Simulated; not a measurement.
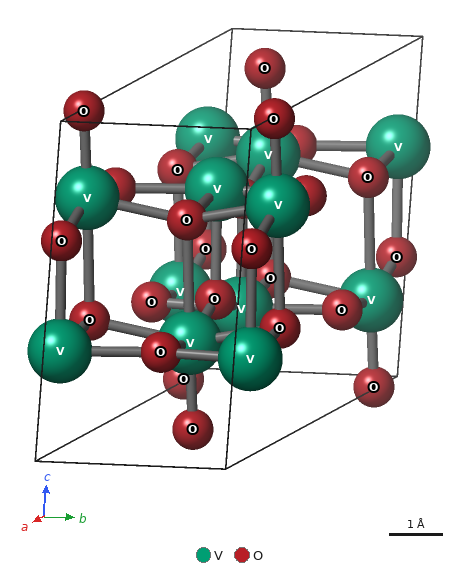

Solid VO$_{2}$ (a generated structure, set up in C2/m), before the relaxation. Style: ball-and-stick. Shown: the conventional cell (2 times the calculation's cell), slightly off an axis. Lengths and directions refer to the drawn axes.

Computed with DFT, PBE, plane-wave PAW, default files, scalar-relativistic.

The input:
```yaml
crystal:
  lattice:
    - [6.1329711269, -1.8827150766, 0.0]
    - [6.1329711269, 1.8827150766, 0.0]
    - [-1.8152779602, 0.0, 6.2891780235]
  atoms:
    - { symbol: V, position: [0.8039411142, 0.8039411142, 0.7220041174], spin: 1.0 }
    - { symbol: V, position: [0.1960588858, 0.1960588858, 0.2779958826], spin: 1.0 }
    - { symbol: V, position: [0.9005390809, 0.9005390809, 0.2973193573], spin: 1.0 }
    - { symbol: V, position: [0.0994609191, 0.0994609191, 0.7026806427], spin: 1.0 }
    - { symbol: O, position: [0.6349626456, 0.6349626456, 0.7046689669] }
    - { symbol: O, position: [0.3650373544, 0.3650373544, 0.2953310331] }
    - { symbol: O, position: [0.8627947944, 0.8627947944, 0.9933525006] }
    - { symbol: O, position: [0.1372052056, 0.1372052056, 0.0066474994] }
    - { symbol: O, position: [0.9407217079, 0.9407217079, 0.6319640941] }
    - { symbol: O, position: [0.0592782921, 0.0592782921, 0.3680359059] }
    - { symbol: O, position: [0.7334699262, 0.7334699262, 0.3421015627] }
    - { symbol: O, position: [0.2665300738, 0.2665300738, 0.6578984373] }
magnetization:
  spin_polarized: true
kpoints:
  mp_grid: { grid: [10, 10, 6] }
scf:
  occupations: { method: fermi_dirac, width: 0.05 }
hamiltonian:
  xc: pbe
  pseudopotentials: { kind: paw }
output:
  forces: true
  stress: true
  populations: true
  efg:
    quadrupole_moments_barn: { V: -0.052, O: -0.02558 }
    contact_densities: true
relax:
  f_tol: 0.02
  max_steps: 60
```

Launched with:
```bash
dft run input.yaml --threads 4 --pin off --max-ram 8192MiB --backend cpu --events-out ev --progress --plain --runs-dir out
```

Question: Predict the outcome.

Answer: The largest moves, 0.047 Å, are those of V3 and V4. V3 goes roughly along [−1 0 3]. By element the largest moves are V 0.047 Å, O 0.031 Å. The cell stays as it was. Among the contacts that change: V1–O11 2.396 → 2.460 Å, V3–O9 2.108 → 2.054 Å, V3–O7 1.914 → 1.963 Å, V1–O7 1.722 → 1.678 Å. Among the angles between lasting bonds that change: O10–V3–O11 158.7° → 161.5°, O6–V2–O10 159.8° → 157.5°, O9–V3–O11 79.4° → 81.7°. The space group stays C2/m (No. 12). The energy falls by 3.0 meV per atom in 6 geometry steps. The largest force component goes from 0.57 to 0.0033 eV/Å.

History of the run:

```tsv
step	E − E(0), meV/atom	largest force component, eV/Å
0	0.00	0.5669
1	-1.40	0.3851
2	-2.33	0.1379
3	-2.68	0.0757
4	-2.95	0.0330
5	-3.00	0.0281
6	-3.02	0.0033
```

The structure at the end:

```
CELL_PARAMETERS angstrom
6.13297 -1.88272 0.00000
6.13297 1.88272 0.00000
-1.81528 0.00000 6.28918
ATOMIC_POSITIONS crystal
V 0.80520 0.80520 0.72738
V 0.19480 0.19480 0.27262
V 0.89946 0.89946 0.30371
V 0.10054 0.10054 0.69629
O 0.63751 0.63751 0.70481
O 0.36249 0.36249 0.29518
O 0.86158 0.86158 0.99205
O 0.13842 0.13842 0.00795
O 0.94023 0.94023 0.62995
O 0.05977 0.05977 0.37005
O 0.73318 0.73318 0.33721
O 0.26682 0.26682 0.66279
```

The run behind this (12 atoms in its input) needed 2.4 min of wall time on 4 threads of AMD EPYC 9R45 (Zen 5), with a peak memory of 2.8 GiB. The host was shared, and the program was a development build.
